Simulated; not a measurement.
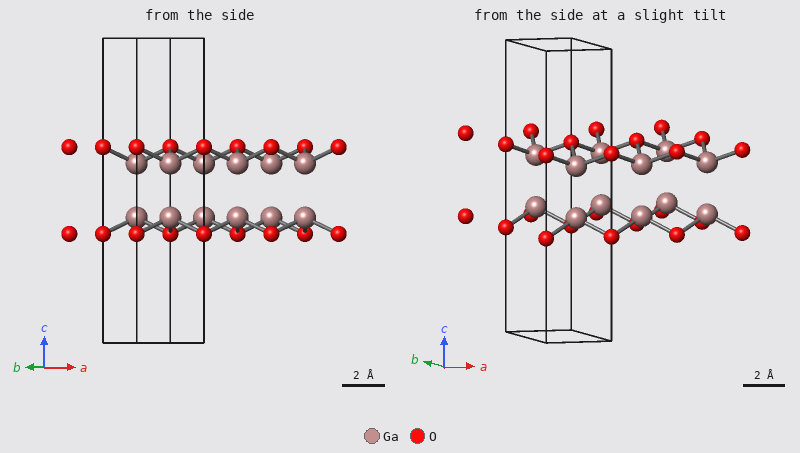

A ball-and-stick picture of a periodic slab, seen from the side and from the side at a slight tilt. The surface normal points up in side views; the box is the simulation cell. 3×2 cells are drawn in the plane, with atoms at the edges repeated.

The cell holds 2 Ga, 2 O.

Question: What is exposed at the top and at the bottom?

Answer: The top face ends in O, the bottom face in O. The two faces are alike.

Question: How thick is it?

Answer: About 4.2 Å from the lowest to the highest atom, with about 11 Å of vacuum to the next image.

Question: What layers make up the slab, from top to bottom?

Answer: Four planes: O / Ga / Ga / O.

Question: Give the coordination of the atoms.

Answer: The Ga atoms are each bonded to three O in a trigonal pyramidal arrangement at about 2.0 Å. The O atoms are each bonded to three Ga in a trigonal pyramidal arrangement at about 2.0 Å. Some metal-metal contacts may not be counted. The contacts within bonding distance build GaO layers parallel to the surface.

The structure comes from a structure listed in the Materials Project, with elements exchanged, so it need not be a known form of the compound. The cell was then strained or its atoms displaced on purpose. It was the input of a calculation with the program.

At this level of theory the run's own cell isn't at rest (stretched, at -6 GPa and forces up to 1.3 eV/Å), so its distances can differ from those at equilibrium, the more so the softer the solid.

The PBE single point behind this (4 atoms in its input) took 17 s of wall time on one thread (processor not recorded). Command: `dft run input.yaml --threads 1 --pin off --max-ram 1331MiB --backend cpu --events-out ev --progress --plain --runs-dir out`. The program was a development build.
